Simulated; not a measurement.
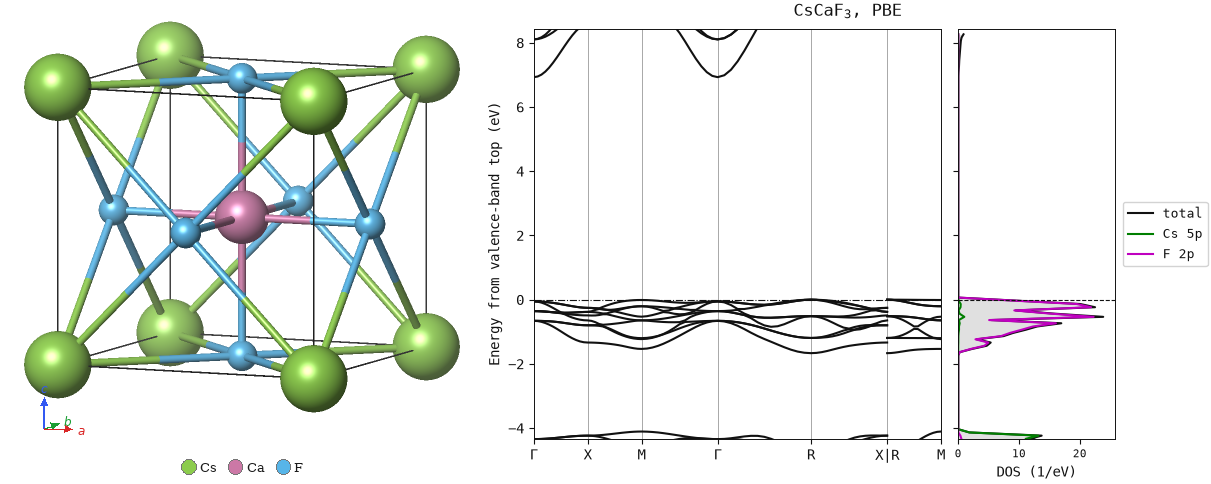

Band structure and density of states, beside the structure. Energies are counted from the top of the valence band. The partial curves are projected on Löwdin-orthogonalised atomic shells.

Structure: CsCaF3, space group Pm-3m, 5 atoms in the cell.

Computed with an electronic-structure code: DFT PBE, scalar-relativistic, plane waves, PAW, no spin polarisation, 6×6×6 k mesh, 420 eV cutoff, Gaussian smearing of 0.02 eV.

> Read off the fundamental gap and say whether it is direct.

The bands leave a gap. The gap along this path is 6.93 eV, from the valence-band top at R to the conduction-band bottom at Γ; the smallest direct gap, at Γ, is only slightly larger at 6.98 eV.

> How wide is the upper valence band?

The upper group of valence states starts about 1.6 eV under the valence-band top, with a gap beneath it; it holds about 18 electrons a cell.

> How many bands meet at the valence-band top?

Three bands meet at the valence-band top at R: it is triply degenerate (spin aside).

The PBE single point behind this (5 atoms in its input) took 31 s on one thread (processor not recorded). The program was a development build.
